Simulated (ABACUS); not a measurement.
**A series of single points on Ta**

System: Ta (Im-3m, 1 atom in the cell).
Method: Kohn-Sham DFT of a periodic cell, PBE, PseudoDojo NC SR 0.4.1 PBE standard, no spin polarisation (ABACUS 3.10.1).

The 7 runs differ only in the geometry, by an even scaling of the cell at fixed fractional positions. The structure derives from an entry of the Crystallography Open Database.

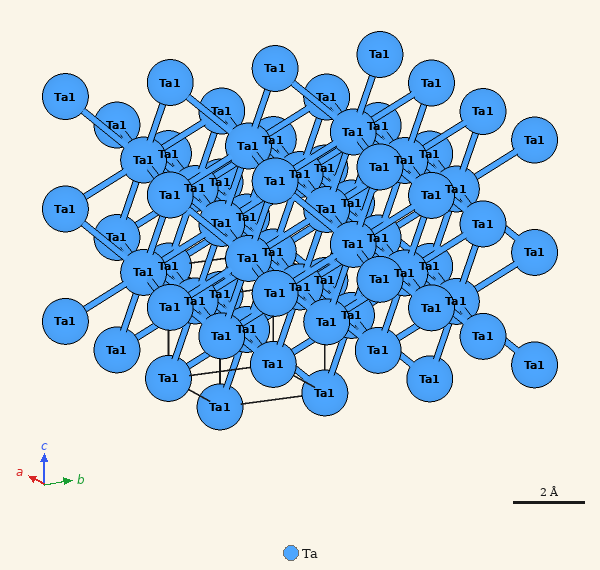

Figure 1. The structure of run 4 (ball-and-stick view of the cell 2 times as large as that of the calculation, set on its symmetry axes, repeated 3 × 3 × 2, seen at an oblique angle; atoms are numbered from 1 in the order of the input).

## Input of run 4
```
INPUT_PARAMETERS
suffix              Ta
calculation         scf
basis_type          pw
pseudo_dir          ./
symmetry            1
dft_functional      pbe
ecutwfc             58
pseudo_rcut         10
nspin               1
nbands              11
ks_solver           dav
smearing_method     fd
smearing_sigma      0.00367493
scf_thr             1e-08
scf_nmax            100
mixing_type         broyden
mixing_beta         0.7
cal_force           1
cal_stress          1
kpar                4
```

## File STRU of run 4
```
ATOMIC_SPECIES
Ta 180.9479 Ta.upf

LATTICE_CONSTANT
1.8897261246

LATTICE_VECTORS
-1.6512800000 1.6512800000 1.6512800000
1.6512800000 -1.6512800000 1.6512800000
1.6512800000 1.6512800000 -1.6512800000

ATOMIC_POSITIONS
Direct

Ta
0.0
1
0.0000000000 0.0000000000 0.0000000000 1 1 1
```

## File KPT of run 4
```
K_POINTS
0
Gamma
11 11 11 0 0 0
```

Command:
```bash
OMP_NUM_THREADS=1 mpirun -np 4 abacus > log
```

Run 2 differs from it as follows:
```diff
--1.6512800000 1.6512800000 1.6512800000
-1.6512800000 -1.6512800000 1.6512800000
-1.6512800000 1.6512800000 -1.6512800000
+-1.6289626696 1.6289626696 1.6289626696
+1.6289626696 -1.6289626696 1.6289626696
+1.6289626696 1.6289626696 -1.6289626696
```

## Results, with one run withheld

| run | volume per atom (Å³) | free energy per atom, from the lowest run given (meV) | pressure (GPa) |
| --- | --- | --- | --- |
| 1 | 16.930 | 65.06 | 17.11 |
| 2 | 17.290 | ? | ? |
| 3 | 17.650 | 11.86 | 6.90 |
| 4 | 18.010 | 1.32 | 2.58 |
| 5 | 18.371 | 0.00 | −1.30 |
| 6 | 18.731 | 7.01 | −4.85 |
| 7 | 19.091 | 21.56 | −8.05 |

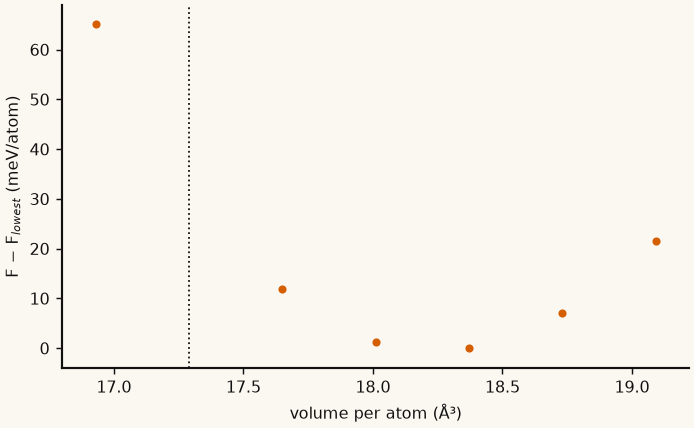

Figure 2. Free energy per atom of the runs given; the dotted line marks run 2.

Estimate the energy of run 2 from the others.

A cubic polynomial in V^(−2/3) (the Birch–Murnaghan form), fitted to the 6 runs given, misses them by at most 0.02 meV per atom. With x = V^(−2/3) − 0.14502 Å⁻², it reads F = 0.072731 + 1723.2 x + 1.2012e+06 x² + 1.4713e+06 x³ (meV per atom). At run 2 it gives 32.74 meV per atom, and the run itself gives 32.71. The slope of the fit gives a pressure −dF/dV of 11.74 GPa there, and the run prints 11.72 GPa. The fit has its minimum at 18.243 Å³ per atom, where V d²F/dV² gives 195 GPa: the bulk modulus at this level, since symmetry fixes the shape and the positions.

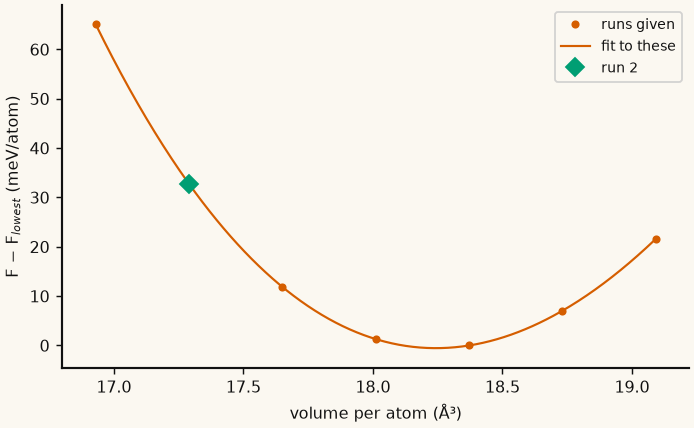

Figure 3. The fit and the withheld run.

## Some lines of the output (run 2)
```
[...]
                          Volume (Bohr^3) = 116.678
                             Volume (A^3) = 17.2899
 E_Fermi        1.4388996122         19.5772335759
 E_Fermi        1.4215095382         19.3406294814
 E_Fermi        1.4208224650         19.3312813700
 E_Fermi        1.4204907454         19.3267680931
 E_KS(sigma->0) -130.2051629813      -1771.5321255638
 E_Fermi        1.4205316651         19.3273248349
 final etot is -1771.5353352 eV
 EFERMI = 19.327324835 eV
 TOTAL-PRESSURE: 117.241980 KBAR
 !FINAL_ETOT_IS -1771.5353351675428257 eV
```

Notes: Spin–orbit coupling is left out, which matters for Ta.

Timing: 7 timed runs behind this (PBE equation of state) took 1.7 to 3.1 s of wall time each (median 2.8 s), on 4 MPI ranks of Intel Xeon Platinum 8259CL (Skylake/Cascade Lake). The hosts were shared, so the times are rough.
